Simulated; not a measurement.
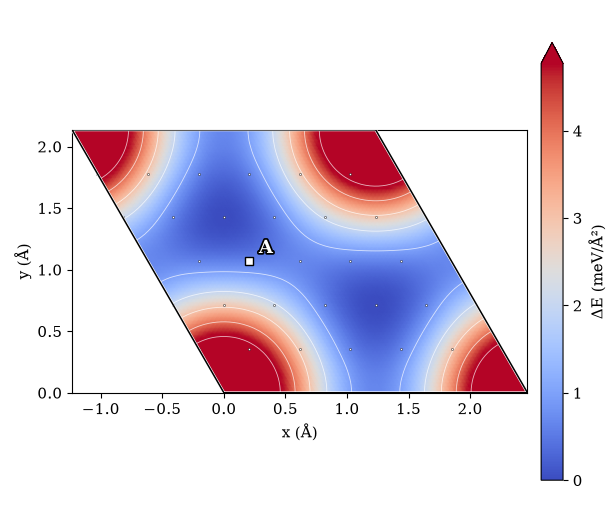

A bilayer of two C sheets (4 atoms in the cell). The upper layer of a bilayer is slid over the lower one; relaxed at each slide: nothing; the origin of the map has C3 above C1; the distance between the facing planes is held at 3.21 Å. Places are given modulo a cell vector. The map is drawn in real space over the plane of the slide. The scan uses a 6 × 6 grid; 7 points were computed and 29 follow by symmetry. Energies are in meV/Å², from the lowest grid point. At a held distance the lowest stacking need not be the one that binds best once the distance relaxes. These are results of DFT PBE+D3(BJ), scalar-relativistic, plane waves, PAW, not measurements. Settings: cutoff 420 eV, k-mesh 15×15×1, gaussian smearing 0.1 eV, no spin polarisation.

The picture shows a smooth colour map with a few white contour lines, dots at the grid points, the outline of one cell of the plane, one colour for all values above the top of the scale, the point A. Between grid points the surface is interpolated.

Is A at rest? If not, where is it pushed?

A, at (2/6, 3/6) of the cell vectors, is not a stationary point. The computed force is 0.018 eV/Å in the plane, pointing up in the picture (components −0.001 and 0.018 eV/Å, for the cell of 5.26 Å², or 3.4 meV/Å² for each Å).

PAW datasets: the set soft_1.

Cost: the run behind this (4 atoms in its input) took 33 s on one thread of Intel Xeon 6975P-C (Granite Rapids). The command was `dft run input.yaml --threads 1 --pin off --max-ram 3072MiB --backend cpu --events-out ev --progress --plain --runs-dir out`. The host was shared, so the time is rough. The program was a development build.
